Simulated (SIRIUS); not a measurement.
# Energy of InAs along an even scaling of the cell

System: InAs (F-43m, 2 atoms in the cell).
Method: Kohn-Sham DFT of a periodic cell, PBEsol, dojo-sr-pbesol-0.4.1-standard, no spin polarisation (SIRIUS 7.10.0).

The 7 runs differ only in the geometry, by an even scaling of the cell at fixed fractional positions. The structure derives from an entry of the Crystallography Open Database.

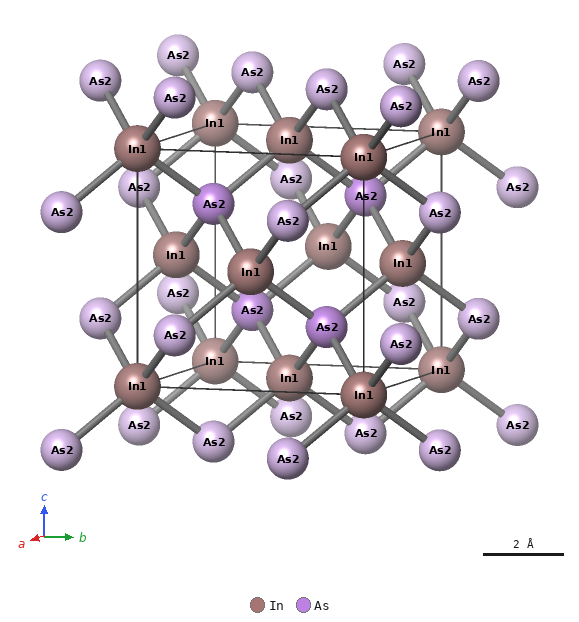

Figure 1. The structure of run 4 (ball-and-stick view of the cell 4 times as large as that of the calculation, set on its symmetry axes, seen slightly off an axis; neighbours outside the cell are drawn fainter; atoms are numbered from 1 in the order of the input).

### Input of run 4
```
{
  "control": {
    "processing_unit": "cpu",
    "verbosity": 2,
    "num_bands_to_print": 22,
    "print_forces": true,
    "print_stress": true
  },
  "parameters": {
    "electronic_structure_method": "pseudopotential",
    "xc_functionals": ["XC_GGA_X_PBE_SOL", "XC_GGA_C_PBE_SOL"],
    "gk_cutoff": 9.2,
    "pw_cutoff": 18.4,
    "ngridk": [8, 8, 8],
    "shiftk": [0, 0, 0],
    "smearing": "fermi_dirac",
    "smearing_width": 0.0018374661,
    "num_bands": 22,
    "num_mag_dims": 0,
    "num_dft_iter": 100,
    "energy_tol": 1e-08,
    "density_tol": 1e-06
  },
  "iterative_solver": {
    "type": "davidson",
    "min_tolerance": 1e-09,
    "tolerance_scale": [0.1, 0.25]
  },
  "mixer": {
    "type": "anderson",
    "beta": 0.7,
    "max_history": 8
  },
  "settings": {
    "tol_ne": 1e-10,
    "pseudo_grid_cutoff": 6.5
  },
  "unit_cell": {
    "lattice_vectors": [
      [0.0, 5.703193444121, 5.703193444121],
      [5.703193444121, 0.0, 5.703193444121],
      [5.703193444121, 5.703193444121, 0.0]
    ],
    "atom_coordinate_units": "lattice",
    "atom_types": ["In", "As"],
    "atom_files": {
      "As": "As.json",
      "In": "In.json"
    },
    "atoms": {
      "In": [
        [0.0, 0.0, 0.0]
      ],
      "As": [
        [0.75, 0.75, 0.75]
      ]
    }
  }
}
```

Command:
```bash
upf_to_json As.upf
upf_to_json In.upf
OMP_NUM_THREADS=1 sirius.scf --input=sirius.json --output=out.json --task=0
```

Run 3 differs from it as follows:
```diff
-      [0.0, 5.703193444121, 5.703193444121],
-      [5.703193444121, 0.0, 5.703193444121],
-      [5.703193444121, 5.703193444121, 0.0]
+      [0.0, 5.664915824672, 5.664915824672],
+      [5.664915824672, 0.0, 5.664915824672],
+      [5.664915824672, 5.664915824672, 0.0]
```

### Results, with one run withheld

| run | volume per atom (Å³) | free energy per atom, from the lowest run given (meV) | pressure (GPa) | gap on the mesh (eV) |
| --- | --- | --- | --- | --- |
| 1 | 25.840 | 42.00 | 6.10 | 0.05 |
| 2 | 26.389 | 23.94 | 4.45 | 0.00 |
| 3 | 26.939 | ? | ? | ? |
| 4 | 27.489 | 3.47 | 1.62 | 0.00 |
| 5 | 28.039 | 0.00 | 0.42 | 0.00 |
| 6 | 28.588 | 0.42 | −0.65 | 0.00 |
| 7 | 29.138 | 4.31 | −1.61 | 0.00 |

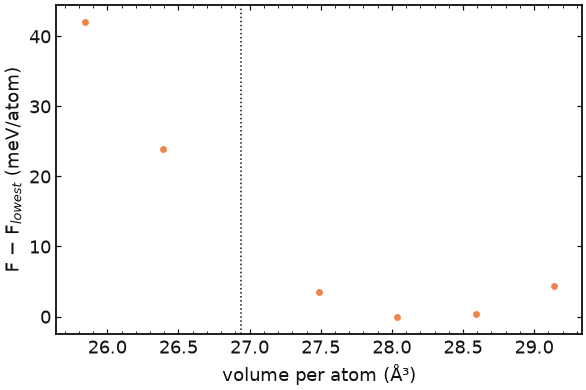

Figure 2. Free energy per atom of the runs given; the dotted line marks run 3.

What should run 3 give?

A cubic polynomial in V^(−2/3) (the Birch–Murnaghan form), fitted to the 6 runs given, misses them by under 0.01 meV per atom. With x = V^(−2/3) − 0.10966 Å⁻², it reads F = 2.9931 + 3543.5 x + 9.6702e+05 x² + 3.0815e+06 x³ (meV per atom). At run 3 it gives 11.28 meV per atom, and the run itself gives 11.28. The slope of the fit gives a pressure −dF/dV of 2.96 GPa there, and the run prints 2.95 GPa. The fit has its minimum at 28.249 Å³ per atom, where V d²F/dV² gives 55.7 GPa: the bulk modulus at this level, since symmetry fixes the shape and the positions. The gap on the mesh lies between 0.00 eV (run 6) and 0.05 eV (run 1); run 3 has 0.00 eV. These are gaps of this functional on this mesh, which can miss the band edges; they aren't the measured gap.

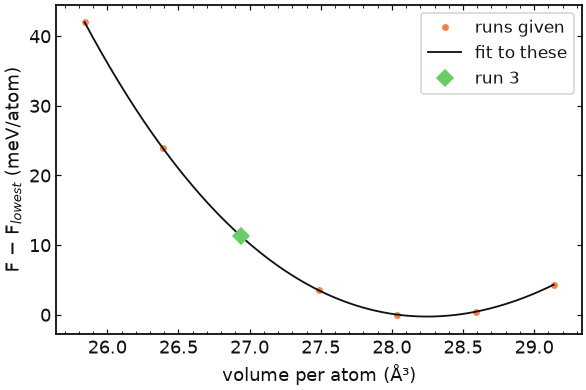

Figure 3. The fit and the withheld run.

### Some lines of the output (run 3)
```
[...]
[find] Total energy                   :    -172.24406122 (Ha),    -344.48812244 (Ry)
[find] Free energy (E-TS)             :    -172.24408078 (Ha),    -344.48816156 (Ry)
[find] band gap (eV)                  :       0.00000003
[find] Efermi                         :       0.30731305
[find] Total energy                   :    -172.24406128 (Ha),    -344.48812255 (Ry)
[find] Free energy (E-TS)             :    -172.24408083 (Ha),    -344.48816167 (Ry)
[find] band gap (eV)                  :       0.00000000
[find] Efermi                         :       0.30731245
[find] Total energy                   :    -172.24406128 (Ha),    -344.48812257 (Ry)
[find] Free energy (E-TS)             :    -172.24408084 (Ha),    -344.48816168 (Ry)
[find] Efermi                         :       0.30731368
[find] Total energy                   :    -172.24406129 (Ha),    -344.48812257 (Ry)
[find] Free energy (E-TS)             :    -172.24408084 (Ha),    -344.48816169 (Ry)
[find] Efermi                         :       0.30731361
```

Cost: 7 timed runs behind this (PBEsol single point; inputs of 2 atoms) took 65 to 73 s of wall time each (median 68 s), on one thread of Arm Neoverse V2. The hosts were shared with other jobs.
